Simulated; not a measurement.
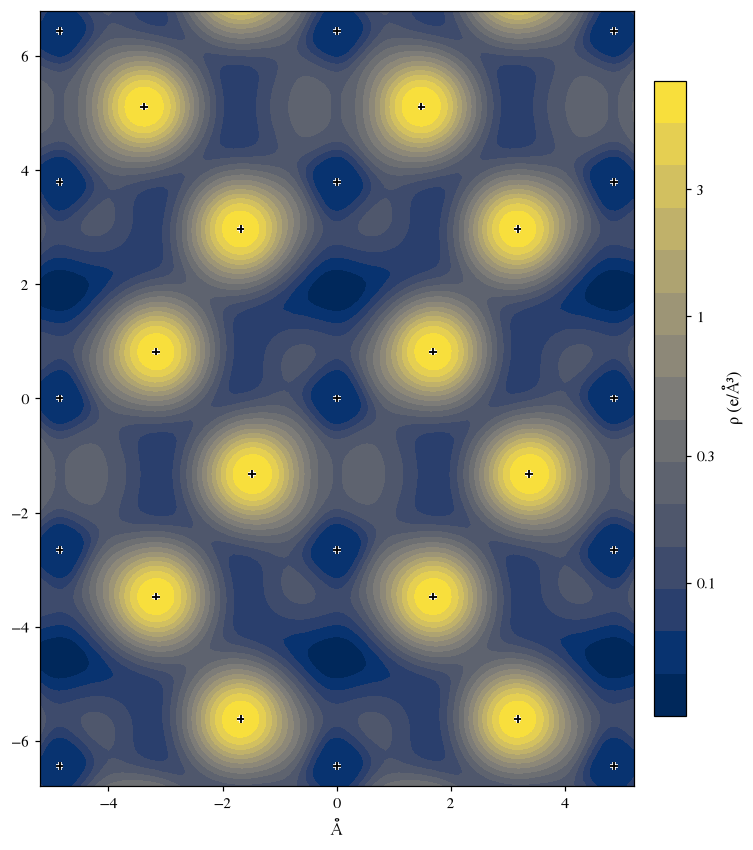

The valence electron density on a plane through atoms (crosses mark nuclei in the plane).

These are results of DFT, r2SCAN, plane waves, PAW, not measurements.

Candidates:
A. Al2O3, a = 4.85 Å, b = 4.85 Å, c = 12.88 Å, α = 90.00°, β = 90.00°, γ = 120.00°. Space group R-3c; started from the corundum prototype, which need not be the ambient phase; changed on purpose from its base cell (epitaxial xy strain +2.0%); computed pressure about −8 GPa in this cell.
B. ZrO2, a = 5.15 Å, b = 5.23 Å, c = 5.33 Å, α = 90.00°, β = 99.41°, γ = 90.00°. Space group P2₁/c; a cell that goes back to a database of computed crystals (as listed there, or changed since), not necessarily the ambient phase; started from the database structure prototype, which need not be the ambient phase.
C. TeO2, a = 4.80 Å, b = 4.80 Å, c = 7.63 Å, α = 90.00°, β = 90.00°, γ = 90.00°. Space group P4₁2₁2; a cell that goes back to a database of computed crystals (as listed there, or changed since), not necessarily the ambient phase; started from the database structure prototype, which need not be the ambient phase; changed on purpose from its base cell (hydrostatic strain -1.0%).

### Which system is this?

Candidate A: Al2O3 on the (010) plane of the conventional cell, which holds Al and O. Al–O (1.88 Å): ρ is about 0.62 e/Å³ halfway. Al–O (1.99 Å): ρ at the midpoint is about 0.5 e/Å³.

Cost: 3 timed runs behind this (r2SCAN single point; inputs of 10 to 12 atoms) took 6.1 to 12 s of wall time each, on 2 threads of AMD EPYC 7R13 (Zen 3), plus one NVIDIA H100 GPU for 2 of the runs. The hosts were shared, and the program was a development build.
